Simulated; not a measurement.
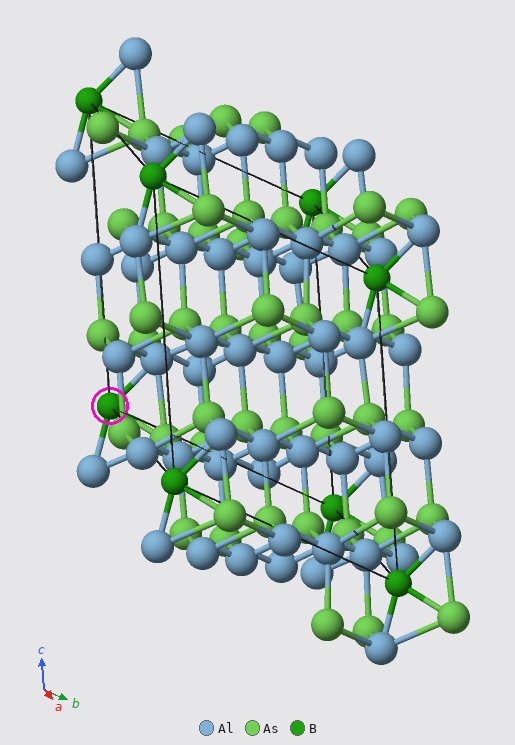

This ball-and-stick model is shown slightly off an axis. Thin lines show the simulation cell, with boundary atoms drawn in all their periodic places. Atoms just outside the outline that bond to atoms inside are added.

Bonds shown: Al–As up to 3.11 Å, Al–B up to 2.67 Å, As–B up to 2.35 Å (cut-off distances).

The composition is Al16BAs16.

> Describe the connectivity.

The bonds build a three-dimensional framework.

> Name the atom inside the ring and give its neighbours.

It is the only boron atom in the cell, bonded to two Al and one As.

The structure comes from a structure listed in the Materials Project, repeated into a supercell with a point defect put in. The atoms were relaxed in a fixed cell with DFT PBE, scalar-relativistic, plane waves, PAW.

Timing: the PBE relaxation behind this (33 atoms in its input) took 16 min on 4 threads of Arm Neoverse V1, with a peak memory of 2.9 GiB. The host was shared, so the time is rough. The program was a development build.
